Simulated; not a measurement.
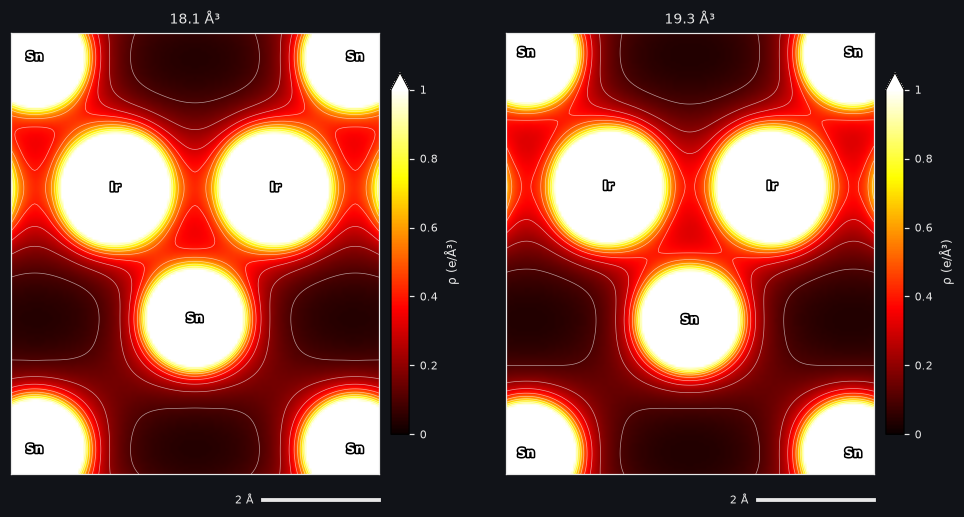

SnIr. The valence electron density of cells scaled evenly to different volumes (given per atom above each panel), on the (110) plane of each (indices in the axes of the cell below), at one length scale and on one colour scale.

Computed without spin polarisation.

All numbers below come from DFT, PBEsol, PAW with the program's default frozen-core files, scalar-relativistic.

In a PAW calculation such maps are meaningful between the atoms, not at the nuclei.

The largest cell:

```xyz
4
Lattice="3.9800 0.0000 0.0000 -1.9900 3.4468 0.0000 0.0000 0.0000 5.6300" Properties=species:S:1:pos:R:3 pbc="T T T"
Sn    0.0000    2.2979    1.4075
Sn    1.9900    1.1489    4.2225
Ir    0.0000    0.0000    0.0000
Ir    0.0000    0.0000    2.8150
```

| volume (Å³/atom) | Sn–Ir contact in the plane (Å) | ρ at its midpoint (e/Å³) | pressure (GPa) | 
| --- | --- | --- | --- |
| 18.15 | 2.640 | 0.451 | 11.1 | 
| 18.92 | 2.677 | ? | ? | 
| 19.31 | 2.695 | 0.412 | −1.1 | 

**What values belong in the row with question marks?**

Over the known rows ln ρ falls by 1.64 per Å of Sn–Ir distance (the line through the two), which gives 0.424 e/Å³ at 2.677 Å; the calculation gives 0.424 e/Å³. For the pressure, a straight line in volume between the neighbouring rows gives 3.0 GPa; the calculation gives 2.5, lower because pressure rises ever faster on compression.

Cost: 3 timed runs behind this (inputs of 4 atoms) took 13 to 42 s of wall time each, on one thread of Arm Neoverse V2. Launch command: `dft run input.yaml --threads 1 --pin off --max-ram 4096MiB --backend cpu --events-out ev --progress --plain --runs-dir out`. The hosts were shared with other jobs. The program was a development build.
